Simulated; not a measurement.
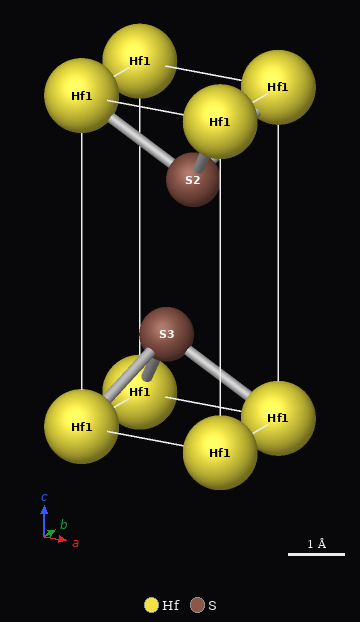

Fig. 1: The structure as given in the input (ball-and-stick view of the cell of the calculation, seen slightly off an axis; atoms are numbered from 1 in the order of the input). An atom can appear more than once, as a periodic image.

# Two runs on HfS2

System: HfS2 (3 atoms in the cell).
Method of run A: DFT, PBEsol, plane waves, PAW, no spin polarisation.

The structure derives from a Materials Project entry. Text and figures count atoms from 1; the logs count them from 0 in places.

### The input, run A
```yaml
crystal:
  lattice:
    - [3.63966417999, 0.0, 0.0]
    - [-1.81983209, 3.15204164112, 0.0]
    - [0.0, 0.0, 6.05556247]
  atoms:
    - { symbol: Hf, position: [0.0, 0.0, 0.0] }
    - { symbol: S, position: [0.666666666667, 0.333333333333, 0.76395205] }
    - { symbol: S, position: [0.333333333333, 0.666666666667, 0.23604795] }
  symmetry: { detect: false }
kpoints:
  mp_grid: { grid: [6, 6, 4] }
scf:
  occupations: { method: fixed }
hamiltonian:
  xc: pbesol
  pseudopotentials: { kind: paw }
relax:
  f_tol: 0.002
  max_steps: 80
  cell: {}
output:
  forces: true
  stress: true
```

Command:
```bash
dft run input.yaml --threads 2 --pin off --max-ram 6144MiB --backend cpu --events-out ev --progress --plain --runs-dir out
```

Hardware: 2 threads of Arm Neoverse V2, 24 GiB of memory available, shared host.

### Output, shortened to warnings, some set-up lines, iterations and results (run A)
```
Basis set: ecut = 420 eV, 1317 PW (Γ), exchange–correlation on 50×50×90 points (8 copies of the dense FFT grid, shifted against one another)
Symmetry: 1 space group operations
k-points: 76 of 144 (time reversal used)
Initial density: superposition of atomic densities (neutral atoms: chi_scale 0, normalization atom), corrected by the library's trained network
[...]
SCF iter   1: F=—  HF=-17372.557112 eV  |F-HF|=—  |Δ(HF+E_count)|=         —  Δρ=5.15e-3  dr2=3.82e-2  ethr=1.77e-3  ⟨swp⟩=4.9  Hψ=6624  notcnv=0  defer=145
SCF iter   2: F=—  HF=-17372.549348 eV  |F-HF|=—  |Δ(HF+E_count)|=   7.76e-3  Δρ=1.58e-3  dr2=2.00e-3  ethr=1.00e-4  ⟨swp⟩=2.0  Hψ=2820  notcnv=0  defer=149
SCF iter   3: F=—  HF=-17372.549320 eV  |F-HF|=—  |Δ(HF+E_count)|=   2.82e-5  Δρ=6.52e-4  dr2=2.77e-4  ethr=5.26e-6  ⟨swp⟩=2.0  Hψ=3031  notcnv=0  defer=151
SCF iter   4: F=—  HF=-17372.549372 eV  |F-HF|=—  |Δ(HF+E_count)|=   5.23e-5  Δρ=3.43e-4  dr2=1.07e-4  ethr=7.28e-7  ⟨swp⟩=2.1  Hψ=2997  notcnv=0  defer=84
SCF iter   5: F=—  HF=-17372.549419 eV  |F-HF|=—  |Δ(HF+E_count)|=   4.67e-5  Δρ=8.15e-5  dr2=7.23e-6  ethr=2.83e-7  ⟨swp⟩=3.0  Hψ=3012  notcnv=0  defer=22
[... 53 lines ...]
SCF iter   5: F=—  HF=-17372.560829 eV  |F-HF|=—  |Δ(HF+E_count)|=   1.40e-9  Δρ=6.04e-7  dr2=2.11e-10  ethr=9.30e-12  ⟨swp⟩=2.0  Hψ=3148  notcnv=0  defer=51
SCF iter   6: F=—  HF=-17372.560829 eV  |F-HF|=—  |Δ(HF+E_count)|=  2.87e-10  Δρ=1.88e-7  dr2=3.15e-11  ethr=1.00e-12  ⟨swp⟩=2.0  Hψ=3162  notcnv=0  defer=51
SCF iter   7: F=-17372.560829 eV  HF=-17372.560829 eV  |F-HF|=3.64e-12  |Δ(HF+E_count)|=  1.82e-11  Δρ=5.02e-8  dr2=4.54e-12  ethr=1.00e-12  ⟨swp⟩=5.6  Hψ=7635  notcnv=0
SCF 7 converged in 7 iterations: F = -17372.560829 eV  dr2 = 4.54e-12
relax step   7: F+E_penalty+E_count = -17372.56082909 eV  Δ(F+E_penalty+E_count) = +3.766e-4 eV  max|allowed force component| = 2.838e-4 eV/Å  Δτ_max = 0.0000 Å  P = +0.003 …
basis re-selected at this cell: Δ(F+E_penalty+E_count) = +3.766e-4 eV, ΔP = -0.001 GPa vs the last step (what re-selecting the basis moved, of the pressure what is left beyond the Pulay correction that the steps carried, after the strain that the cell walked since its last selection, with what the …
WARN: the relaxation ended near the 12 symmetry operations of its rattled start. A stable structure does so, and so can a saddle point along a move or strain that wasn't checked. `relax.random_displacement` or `relax.escape_saddle: true` tries the moves, and a distorted `crystal.lattice` a strain
SCF converged after 7 iterations
Free energy (F): -17372.560829 eV
Harris-Foulkes:  -17372.560829 eV  (|F-HF|=3.64e-12)
Internal energy: -17372.560829 eV  (E = F + TS)
E sigma→0 (E₀):  -17372.560829 eV
Fermi energy:    9.001002 eV
--- Per-component energies (eV) ---
  E_band       = -208.394820
  E_kinetic    = 634.962090
  E_local      = -8279.047781  (includes V_loc(G=0)·N_el)
  E_nonlocal   = -1180.799254
  E_hartree    = 3822.658407
  E_xc         = -489.729140
  E_vxc        = -440.398463  (∫ρ·V_xc dr)
  E_paw        = -7974.906204  (= ΣΔE_a)
  E_vpaw       = 1411.571631  (= ΣTr[D̂ρ^β])
  E_aug_tail   = 0.000002  (compensation charges beyond the density's cutoff)
  E_ewald      = -3907.073939
  E_core_change = 1.374990  (= ΣΔE_core)
  E_smearing   = -0.000000  (= −TS)
  E_closure    = 0.000000  (closes the sum)
  Σ components = -17372.560829   (vs F -17372.560829, Δ=0.00e0)
--- Forces (eV/Å), atoms counted from 1 ---
  atom   1  Hf    -0.00003631     0.00028375     0.00024405
  atom   2  S     -0.00021539    -0.00012909    -0.00017883
  atom   3  S      0.00025171    -0.00015472    -0.00006473
  max |Σ_I F_I| component: 4.95e-7 eV/Å
--- Stress (GPa, compression-positive) ---
        0.004229       0.000056       0.000856
        0.000056       0.004123      -0.000061
        0.000856      -0.000061       0.000531
  P = ⅓ Tr σ = 0.0030 GPa (0.030 kbar)
--- Relaxed structure (6 steps of the walk, 5 accepted, 1 SCFs on fresh bases) ---
[...]
```

The input of run B differs as follows (lines with − go, lines with + come):
```diff
-  symmetry: { detect: false }
-  mp_grid: { grid: [6, 6, 4] }
+  mp_grid: { grid: [10, 10, 6] }
-  occupations: { method: fixed }
+  occupations: { method: fermi_dirac, width: 0.1 }
+  write_density: true
+  write_potential: true
+  elf: true
+  volumetric_format: npy
```

What does this change do to the results?

The free energy of run B is 4.5 meV per atom lower, the joint effect of these numerical settings. The volume per atom goes from 22.20 to 22.15 Å³. The SCF takes 48 iterations over all geometry steps against 49. The irreducible k-points go from 76 to 72. On the same kind of shared host run B took about 0.65 times as long.

### Output, shortened to warnings, some set-up lines, iterations and results (run B)
```
Basis set: ecut = 420 eV, 1317 PW (Γ), exchange–correlation on 50×50×90 points (8 copies of the dense FFT grid, shifted against one another)
Symmetry: 12 space group operations
k-points: 72 of 600
Initial density: superposition of atomic densities (neutral atoms: chi_scale 0, normalization atom), corrected by the library's trained network
[...]
SCF iter   1: F=—  HF=-17372.570376 eV  |F-HF|=—  |Δ(HF+E_count)|=         —  Δρ=5.46e-3  dr2=4.29e-2  ethr=1.77e-3  ⟨swp⟩=5.0  Hψ=6905  notcnv=0
SCF iter   2: F=—  HF=-17372.561572 eV  |F-HF|=—  |Δ(HF+E_count)|=   8.80e-3  Δρ=1.64e-3  dr2=2.12e-3  ethr=1.13e-4  ⟨swp⟩=1.7  Hψ=2328  notcnv=0
SCF iter   3: F=—  HF=-17372.561488 eV  |F-HF|=—  |Δ(HF+E_count)|=   8.43e-5  Δρ=6.94e-4  dr2=3.20e-4  ethr=5.57e-6  ⟨swp⟩=2.0  Hψ=2672  notcnv=0
SCF iter   4: F=—  HF=-17372.561527 eV  |F-HF|=—  |Δ(HF+E_count)|=   3.89e-5  Δρ=3.68e-4  dr2=1.22e-4  ethr=8.43e-7  ⟨swp⟩=2.0  Hψ=2677  notcnv=0
SCF iter   5: F=—  HF=-17372.561580 eV  |F-HF|=—  |Δ(HF+E_count)|=   5.31e-5  Δρ=9.06e-5  dr2=9.30e-6  ethr=3.20e-7  ⟨swp⟩=2.1  Hψ=2233  notcnv=0
[... 52 lines ...]
SCF iter   4: F=—  HF=-17372.574249 eV  |F-HF|=—  |Δ(HF+E_count)|=   9.52e-9  Δρ=3.42e-6  dr2=2.67e-9  ethr=1.02e-10  ⟨swp⟩=2.5  Hψ=3033  notcnv=0
SCF iter   5: F=—  HF=-17372.574249 eV  |F-HF|=—  |Δ(HF+E_count)|=  8.73e-10  Δρ=5.25e-7  dr2=5.58e-11  ethr=7.03e-12  ⟨swp⟩=2.0  Hψ=2943  notcnv=0
SCF iter   6: F=-17372.574249 eV  HF=-17372.574249 eV  |F-HF|=3.64e-12  |Δ(HF+E_count)|=  1.02e-10  Δρ=1.35e-7  dr2=5.95e-12  ethr=1.00e-12  ⟨swp⟩=6.0  Hψ=7804  notcnv=0
SCF 7 converged in 6 iterations: F = -17372.574249 eV  dr2 = 5.95e-12
relax step   7: F+E_penalty+E_count = -17372.57424924 eV  Δ(F+E_penalty+E_count) = +3.876e-4 eV  max|allowed force component| = 1.465e-3 eV/Å  Δτ_max = 0.0000 Å  P = -0.003 …
basis re-selected at this cell: Δ(F+E_penalty+E_count) = +3.876e-4 eV, ΔP = -0.001 GPa vs the last step (what re-selecting the basis moved, of the pressure what is left beyond the Pulay correction that the steps carried, after the strain that the cell walked since its last selection, with what the …
SCF converged after 6 iterations
Free energy (F): -17372.574249 eV
Harris-Foulkes:  -17372.574249 eV  (|F-HF|=3.64e-12)
Internal energy: -17372.573455 eV  (E = F + TS)
E sigma→0 (E₀):  -17372.573852 eV
Entropy (-TS):   -0.000794 eV (-0.265 meV/atom)
Fermi energy:    9.513278 eV
--- Per-component energies (eV) ---
  E_band       = -206.892984
  E_kinetic    = 635.004393
  E_local      = -8277.274015  (includes V_loc(G=0)·N_el)
  E_nonlocal   = -1180.775836
  E_hartree    = 3822.544405
  E_xc         = -489.752852
  E_vxc        = -440.430412  (∫ρ·V_xc dr)
  E_paw        = -7974.936540  (= ΣΔE_a)
  E_vpaw       = 1411.494019  (= ΣTr[D̂ρ^β])
  E_aug_tail   = 0.000002  (compensation charges beyond the density's cutoff)
  E_ewald      = -3908.758003
  E_core_change = 1.374990  (= ΣΔE_core)
  E_smearing   = -0.000794  (= −TS)
  E_closure    = -0.000000  (closes the sum)
  Σ components = -17372.574249   (vs F -17372.574249, Δ=0.00e0)
--- Forces (eV/Å), atoms counted from 1 ---
  atom   1  Hf    -0.00000000    -0.00000000     0.00000000
  atom   2  S      0.00000000    -0.00000000     0.00146510
  atom   3  S     -0.00000000     0.00000000    -0.00146510
  max |Σ_I F_I| component: 9.25e-18 eV/Å
--- Stress (GPa, compression-positive) ---
        0.002676      -0.000000       0.000000
       -0.000000       0.002676      -0.000000
        0.000000      -0.000000      -0.012884
  P = ⅓ Tr σ = -0.0025 GPa (-0.025 kbar)
--- Relaxed structure (6 steps of the walk, 5 accepted, 1 SCFs on fresh bases) ---
  F+E_penalty+E_count = -17372.57424924 eV   max|allowed force component| = 1.465e-3 eV/Å   (the final SCF, on the basis selected at the relaxed cell)
  cell:  # Å, volume = 66.4460 Å³
    - [3.5923883335815088, 2.8491874568709592e-12, 9.943774345716005e-18]
    - [-1.796194166793222, 3.111099557139008, 2.4405384255275053e-30]
[...]
```

### The two runs side by side

```tsv
quantity	run A	run B
outcome	converged	converged
free energy per atom (eV)	−5790.8536	−5790.8581
pressure (GPa)	0.00	0.00
volume per atom (Å³)	22.20	22.15
largest force (eV/Å)	0.000	0.001
SCF iterations	49	48
irreducible k-points	76	72
wall time (shared host)	33 s	21 s
```

For both runs: Spin–orbit coupling is left out, which matters for Hf.
